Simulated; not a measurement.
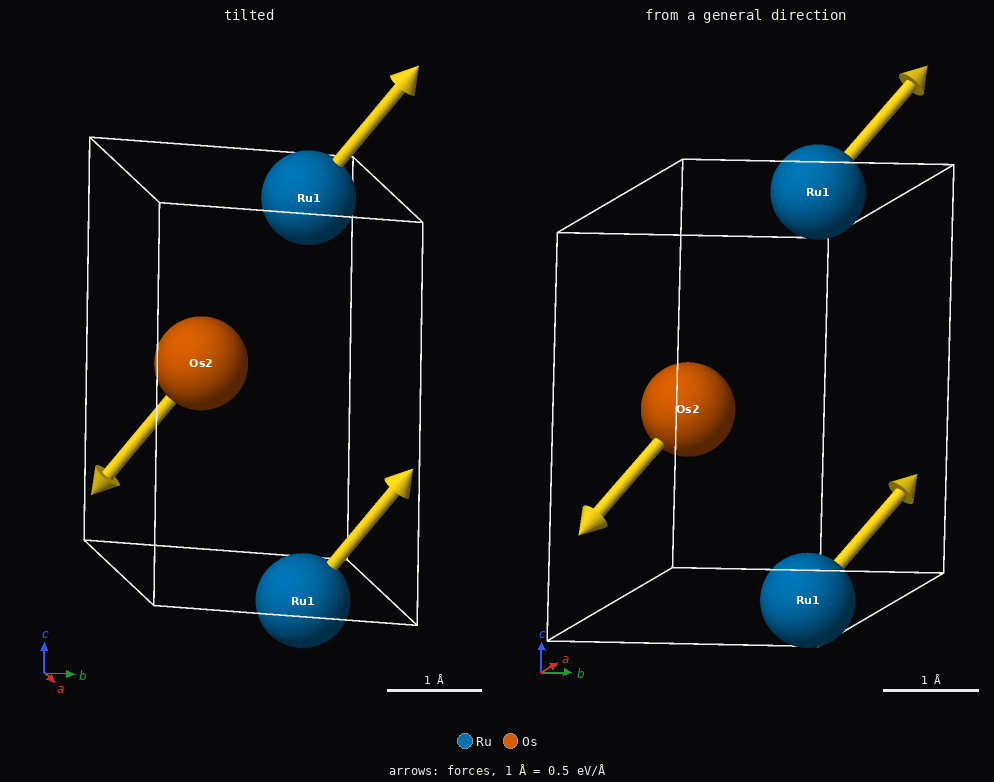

Spheres-only drawing of the structure, looking slightly off an axis and from a general direction. The cell (the run's own, in a reduced setting) is outlined; an atom on or near a face, edge or corner is repeated at each equivalent position. The arrows are the computed forces on the atoms.

System: OsRu. Level of theory and settings: DFT PBE, scalar-relativistic, plane waves, PAW, E_cut = 420 eV, k-points about 0.17 Å⁻¹ apart, Gaussian smearing of 0.1 eV, no spin polarisation.

Judging by the arrows, is the geometry relaxed?

No. The atoms still feel forces of up to about 0.71 eV/Å, far above a usual threshold of 0.01 to 0.03 eV/Å.

On which atom is the force largest?

Ru1 and Os2, about 0.71 eV/Å.

Origin of the cell: a structure listed in the Materials Project. The cell was then strained or its atoms displaced on purpose. A calculation with the program used it as input.

The PBE single point behind this (2 atoms in its input) took 1.8 min of wall time on one thread (processor not recorded). The program was a development build.
